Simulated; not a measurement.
## Electronic structure of Ti10SO19 (cell with a defect) in real space

```
CELL_PARAMETERS angstrom
5.65319 1.88440 -4.77915
-1.88440 5.65319 4.77915
1.88440 -5.65319 4.77915
ATOMIC_POSITIONS crystal
Ti 0.45000 0.82199 0.64667
Ti 0.60000 0.19921 0.39921
Ti 0.01495 0.00530 0.00587
Ti 0.75000 0.59667 0.17200
Ti 0.18505 0.39092 0.79034
Ti 0.10000 0.45205 0.15205
Ti 0.29945 0.84347 0.95013
Ti 0.69604 0.64108 0.54048
Ti 0.50396 0.24444 0.74504
Ti 0.90055 0.05069 0.34403
S 0.10000 0.69359 0.39359
O 0.29156 0.03774 0.16770
O 0.72827 0.86409 0.75847
O 0.47173 0.43020 0.93582
O 0.90844 0.27614 0.54618
O 0.00403 0.20724 0.20381
O 0.19597 0.59978 0.00321
O 0.60000 0.40894 0.60894
O 0.42619 0.01690 0.82902
O 0.77381 0.80282 0.39071
O 0.10000 0.23778 0.93778
O 0.33505 0.65159 0.77006
O 0.66440 0.42849 0.32055
O 0.53560 0.05615 0.56409
O 0.86495 0.83502 0.11654
O 0.40213 0.59451 0.40287
O 0.60000 0.99713 0.19713
O 0.01120 0.79165 0.78490
O 0.79787 0.40074 0.99237
O 0.18880 0.17370 0.58045
```

Computed without spin polarisation.

Theory: DFT PBEsol, scalar-relativistic, plane waves, PAW.

The density is the valence pseudo-density of a PAW calculation; it isn't the true density close to the nuclei.

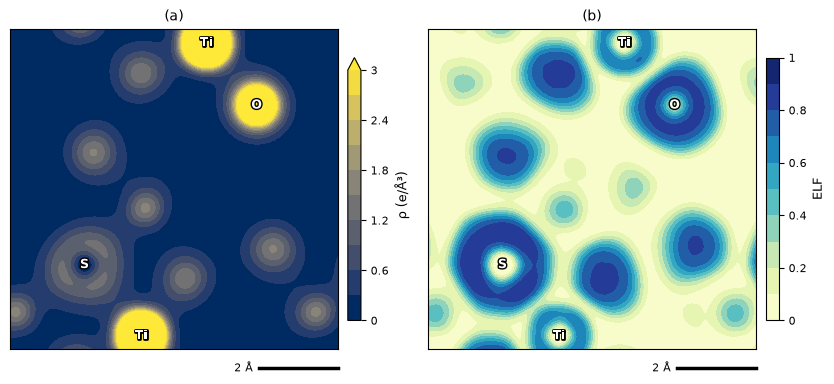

Figure 1. (a) valence pseudo-density; (b) ELF on the (011̄) plane of the calculation cell.

What does the map show?

Answer. The plane passes through Ti, S and O nuclei. Atoms just off the plane (Ti, 0.7 Å away and O, 0.6 Å away) can leave unmarked features too. Ti–O (2.05 Å): ρ at the midpoint is about 0.58 e/Å³; the ELF peaks at about 0.80 in the valence shell of O, 0.6 Å from its nucleus, and is about 0.20 at the midpoint; no localised pair shows between them. Between the atoms the lowest density in this plane is 0.02 e/Å³. The features right at Ti lie inside the PAW spheres, where the map follows smoothed inner orbitals and isn't to be read closely.

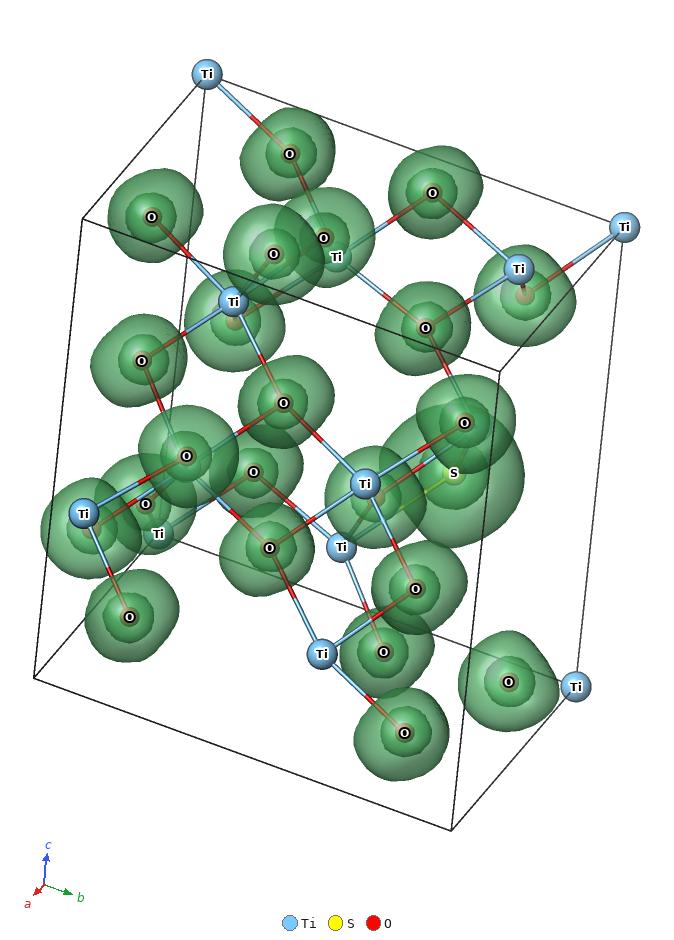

Figure 2. Isosurface of the electron localisation function at 0.75 (green), seen at an oblique angle. Core shells and regions of very low density are left out. Sticks mark near contacts.

Where are the electrons localised?

Answer. At this value the surface marks out 19 regions wrapped around O (the valence shell of each) and one region wrapped around S (its valence shell), counted in one cell of 30 atoms. Regions shared between cells count once. Profiles from the grid: Ti–O (1.81 Å): the ELF peaks at about 0.80 in the valence shell of O, 0.5 Å from its nucleus, and is about 0.25 at the midpoint (no shared electron pair shows on this line). Ti–S (2.22 Å): the ELF peaks at about 0.85 in the valence shell of S, 0.8 Å from its nucleus, and is about 0.50 at the midpoint.

Does the calculation make it a metal, or give it a gap?

Answer. It is gapped, with a Kohn–Sham gap of 1.4 eV on the k-point mesh, an upper bound to the gap of this method.

Time and hardware: the PBEsol relaxation behind this (30 atoms in its input) took 49 s (wall time) on 8 threads of Arm Neoverse V1, with a peak memory of 1.3 GiB. Launch command: `dft run input.yaml --threads 8 --pin off --max-ram 16384MiB --backend cpu --events-out ev --progress --plain --runs-dir out`. The host was shared, so the time is rough. The program was a development build.
